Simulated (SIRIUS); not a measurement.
# W: 7 runs along one coordinate

System: W (Im-3m, 1 atom in the cell).
Method: Kohn-Sham DFT of a periodic cell, PBEsol, dojo-sr-pbesol-0.4.1-standard, no spin polarisation (SIRIUS 7.10.0).

The 7 runs differ only in the geometry, by an even scaling of the cell at fixed fractional positions. The structure derives from an entry of the Crystallography Open Database.

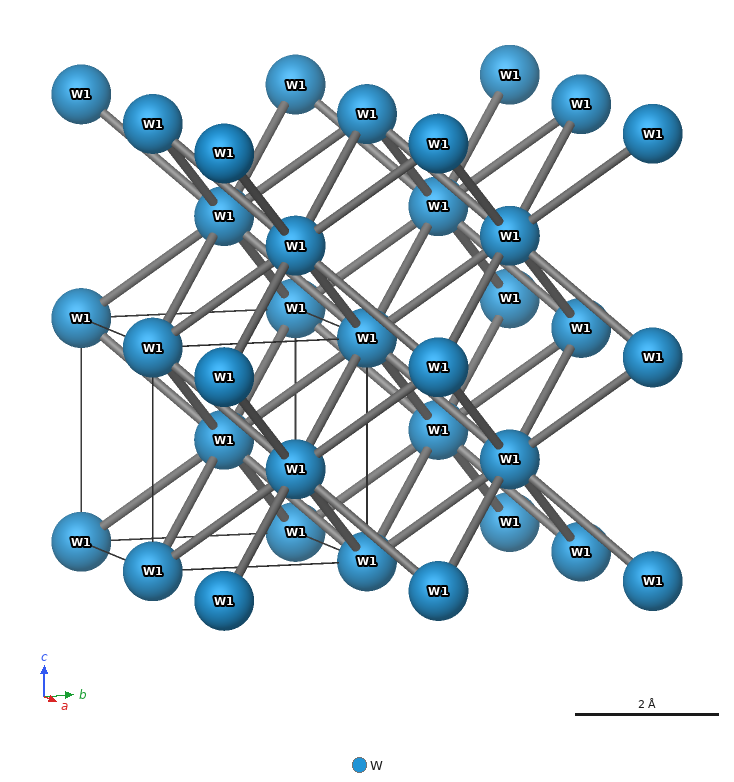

Figure 1. The structure of run 4 (ball-and-stick view of the cell 2 times as large as that of the calculation, set on its symmetry axes, repeated 2 × 2 × 2, seen slightly off an axis; atoms are numbered from 1 in the order of the input). An atom can appear more than once, as a periodic image.

### Input of run 4
```
{
  "control": {
    "processing_unit": "cpu",
    "verbosity": 2,
    "num_bands_to_print": 14,
    "print_forces": true,
    "print_stress": true
  },
  "parameters": {
    "electronic_structure_method": "pseudopotential",
    "xc_functionals": ["XC_GGA_X_PBE_SOL", "XC_GGA_C_PBE_SOL"],
    "gk_cutoff": 8.7,
    "pw_cutoff": 17.4,
    "ngridk": [12, 12, 12],
    "shiftk": [0, 0, 0],
    "smearing": "fermi_dirac",
    "smearing_width": 0.0018374661,
    "num_bands": 14,
    "num_mag_dims": 0,
    "num_dft_iter": 100,
    "energy_tol": 1e-08,
    "density_tol": 1e-06
  },
  "iterative_solver": {
    "type": "davidson",
    "min_tolerance": 1e-09,
    "tolerance_scale": [0.1, 0.25]
  },
  "mixer": {
    "type": "anderson",
    "beta": 0.7,
    "max_history": 8
  },
  "settings": {
    "tol_ne": 1e-10,
    "pseudo_grid_cutoff": 6.5
  },
  "unit_cell": {
    "lattice_vectors": [
      [-2.990198684671, 2.990198684671, 2.990198684671],
      [2.990198684671, -2.990198684671, 2.990198684671],
      [2.990198684671, 2.990198684671, -2.990198684671]
    ],
    "atom_coordinate_units": "lattice",
    "atom_types": ["W"],
    "atom_files": {
      "W": "W.json"
    },
    "atoms": {
      "W": [
        [0.0, 0.0, 0.0]
      ]
    }
  }
}
```

Command:
```bash
upf_to_json W.upf
OMP_NUM_THREADS=1 sirius.scf --input=sirius.json --output=out.json --task=0
```

Run 5 has the same physical settings and fractional positions; its lattice vectors (Å) are:
```
  -1.592824    1.592824    1.592824
   1.592824   -1.592824    1.592824
   1.592824    1.592824   -1.592824
```

### Results, with one run withheld

```csv
run,volume per atom (Å³),"free energy per atom, from the lowest run given (meV)",pressure (GPa)
1,14.897,44.07,18.53
2,15.214,15.10,10.72
3,15.531,0.86,3.62
4,15.848,0.00,−2.81
5,16.165,?,?
6,16.482,33.58,−13.96
7,16.798,65.88,−18.75
```

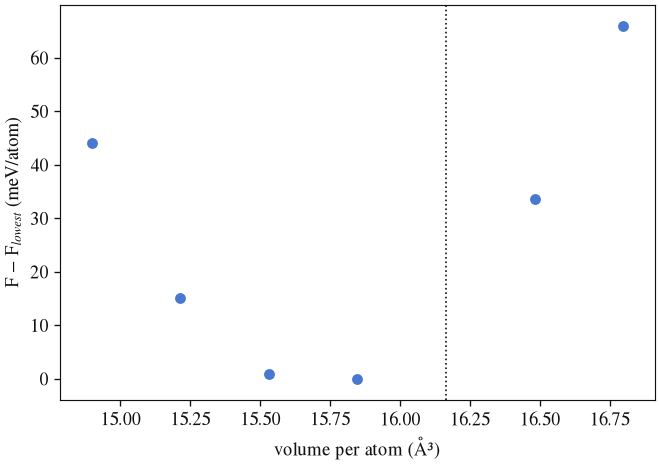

Figure 2. Free energy per atom of the runs given; the dotted line marks run 5.

Fit the runs given and predict run 5.

A cubic polynomial in V^(−2/3) (the Birch–Murnaghan form), fitted to the 6 runs given, misses them by at most 0.02 meV per atom. With x = V^(−2/3) − 0.15901 Å⁻², it reads F = −0.96343 − 1132.1 x + 1.3777e+06 x² − 1.254e+06 x³ (meV per atom). At run 5 it gives 11.26 meV per atom, and the run itself gives 11.28. The slope of the fit gives a pressure −dF/dV of −8.58 GPa there, and the run prints −8.65 GPa. The two needn't agree exactly: the fit is approximate, and the printed stress carries an error of its own. The fit has its minimum at 15.710 Å³ per atom, where V d²F/dV² gives 317 GPa: the bulk modulus at this level, since symmetry fixes the shape and the positions.

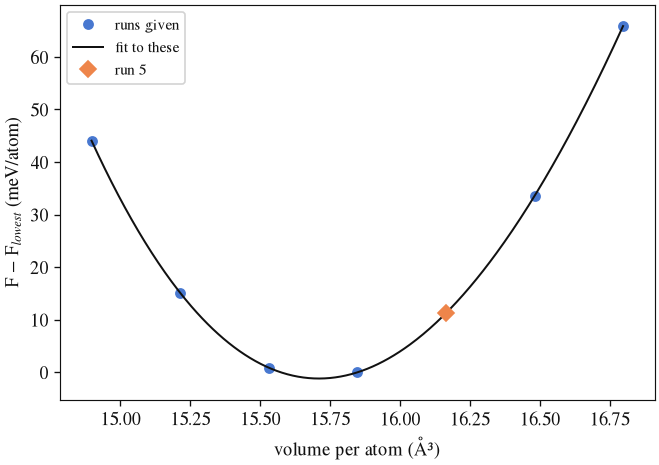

Figure 3. The fit and the withheld run.

### Some lines of the output (run 5)
```
[...]
[find] Free energy (E-TS)             :     -75.83106412 (Ha),    -151.66212825 (Ry)
[find] Efermi                         :       0.80029825
[find] Total energy                   :     -75.83089520 (Ha),    -151.66179039 (Ry)
[find] Free energy (E-TS)             :     -75.83106449 (Ha),    -151.66212897 (Ry)
[find] Efermi                         :       0.80030317
[find] Total energy                   :     -75.83089526 (Ha),    -151.66179052 (Ry)
[find] Free energy (E-TS)             :     -75.83106456 (Ha),    -151.66212913 (Ry)
[find] Efermi                         :       0.80030207
[find] Total energy                   :     -75.83089529 (Ha),    -151.66179058 (Ry)
[find] Free energy (E-TS)             :     -75.83106458 (Ha),    -151.66212917 (Ry)
[find] Efermi                         :       0.80030276
[find] Total energy                   :     -75.83089530 (Ha),    -151.66179060 (Ry)
[find] Free energy (E-TS)             :     -75.83106459 (Ha),    -151.66212918 (Ry)
[find] Efermi                         :       0.80030307
```

Notes: Spin–orbit coupling is left out, which matters for W.

Time and hardware: 7 timed runs behind this (PBEsol single point) took 30 to 36 s of wall time each (median 31 s), on one thread of Arm Neoverse N1. The hosts were shared with other jobs.
